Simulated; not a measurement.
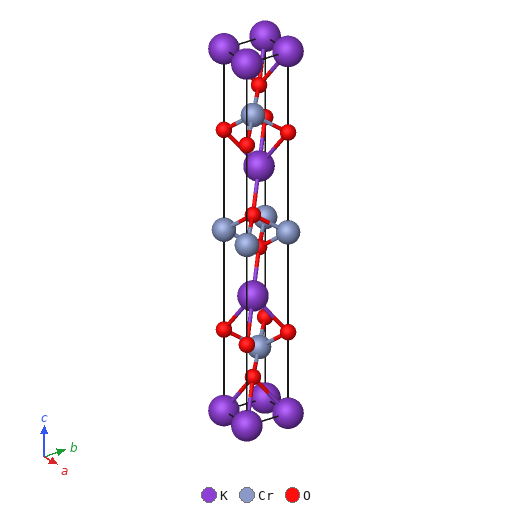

System: KCrO₂, space group R-3m (No. 166). The picture shows the conventional cell.

The given structure:
```cif
data_structure
_symmetry_space_group_name_H-M 'P 1'
_symmetry_Int_Tables_number 1
_cell_length_a 6.1819
_cell_length_b 6.1819
_cell_length_c 6.1819
_cell_angle_alpha 28.900
_cell_angle_beta 28.900
_cell_angle_gamma 28.900
_cell_volume 48.80
loop_
_atom_site_label
_atom_site_type_symbol
_atom_site_fract_x
_atom_site_fract_y
_atom_site_fract_z
_atom_site_occupancy
K1 K 0.00000 0.00000 0.00000 1
Cr1 Cr 0.50000 0.50000 0.50000 1
O1 O 0.22399 0.22399 0.22399 1
O2 O 0.77601 0.77601 0.77601 1
```

One of the inputs:
```
crystal:
  lattice:
    - [1.5427343955, 0.8906981185, 5.9188736715]
    - [-1.5427343955, 0.8906981185, 5.9188736715]
    - [0.0, -1.7813962371, 5.9188736715]
  atoms:
    - { symbol: K, position: [0.0, 0.0, 0.0] }
    - { symbol: Cr, position: [0.5, 0.5, 0.5], spin: 2.81 }
    - { symbol: O, position: [0.2240485183, 0.2240485183, 0.2240485183] }
    - { symbol: O, position: [0.7759514817, 0.7759514817, 0.7759514817] }
basis:
  ecutwfc: 420
  ecutrho_ratio: 4
kpoints:
  mp_grid: { grid: [10, 10, 10] }
hamiltonian:
  xc: pbe
  dispersion: d3bj
  hubbard:
    sites:
      - { species: Cr, l: d, u_eff: 3.7, starting_ns: start.occupation_matrices }
    ns_hold: { iters: 6 }
scf:
  occupations: { method: gaussian, width: 0.05 }
  lower_state_search: "off"
output:
  forces: true
  stress: true
  eigenvalues: true
  populations: true
magnetization:
  spin_polarized: true
relax:
  f_tol: 0.01
  max_steps: 40
  cell: { stress_tol: 0.1, fix: [volume] }
```

Run as:
```bash
dft run input.yaml --threads 4 --pin off --max-ram 8192MiB --backend cpu --events-out ev --progress --plain --runs-dir out
```

Calculation: plane-wave density functional theory, PAW datasets, Gaussian smearing 0.05 eV: equation of state, the given zero-pressure cell scaled in volume with shape and atoms relaxed. Level: PBE with D3(BJ), collinear spin. Hubbard U_eff: Cr 3.7 eV. The state reached is ferromagnetic.

- exact exchange fraction: 0
- fraction rule: fixed
- exchange screening: 0 1/Å
- wave cutoff: 420 eV
- k mesh: 10×10×10

V(given) is 12.20 Å³/atom.

Describe the result: the energy above the given cell and pressure against V/V(given). The V/V(given) takes the values 0.96, 0.98, 1.00, 1.02, 1.04.

The energy above the given cell is 7.79 meV/atom at V/V(given) 0.96 and 6.70 meV/atom at 1.04; the lowest computed point is at V/V(given) 1.00 (0.00 meV/atom), and no other minimum shows among the points. The pressure falls from 5.31 GPa at V/V(given) 0.96 to −4.24 GPa at 1.04, and changes sign near 1.00. The bulk modulus is 118 GPa. The bulk modulus pressure slope is 4.59. The gap on the k mesh is 2.95 eV.

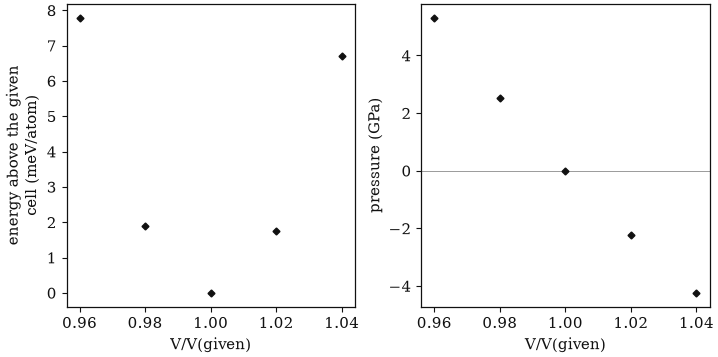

Note: state of the open shells carried from another run.

Timing: 5 of the runs behind this (inputs of 4 atoms) took 22 to 29 s of wall time each (median 27 s), on 4 threads of Arm Neoverse V1. The hosts were shared with other jobs. The program was a development build.
